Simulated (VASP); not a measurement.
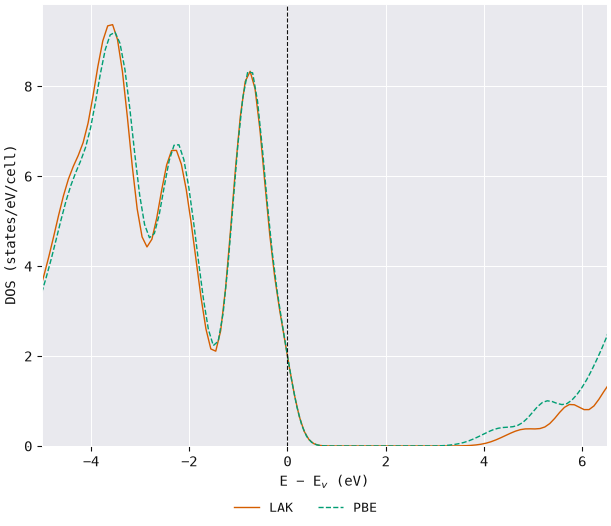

Total densities of states of Al₂O₃, space group Pnnm (No. 58), 10 atoms in the cell (a = 4.61 Å, b = 9.56 Å, c = 3.12 Å, α = 90.00°, β = 90.00°, γ = 90.00°), by two methods on the same cell. The DOS curves are built from the levels of the k mesh with Gaussians 0.55 eV wide, which also blur the band edges; ripples of that width can come from the mesh. Each is counted from its own valence-band top.

Question: How do the methods compare?

Answer: LAK gives a gap of 4.01 eV and PBE gives a gap of 3.51 eV.

Settings. LAK: VASP PAW PBE potentials, release 64 (Al, O), no spin polarisation, no spin-orbit coupling, 6×3×9 k mesh, 520 eV cutoff, Fermi-Dirac smearing of 0.05 eV (VASP 6.6.1). PBE: VASP PAW PBE potentials, release 64 (Al, O), no spin polarisation, no spin-orbit coupling, 6×3×9 k mesh, 520 eV cutoff, Fermi-Dirac smearing of 0.05 eV (VASP 6.6.1).

Gaps are the smallest over all k points computed. The usual form of Al2O3 is corundum. LAK: the PAW data sets were made with another functional. LDA, GGA and most meta-GGA functionals understate gaps.

Wall times with 10 atoms in the input: PBE band structure, 7.6 min on one MPI rank of Intel Xeon Platinum 8259CL (Skylake/Cascade Lake); LAK band structure, 15 min on one MPI rank of Intel Xeon Platinum 8488C (Sapphire Rapids). Launch command: `mpirun -np 1 vasp_std > vasp.out`. This isn't a like-for-like benchmark. The hosts were shared, so the times are rough.
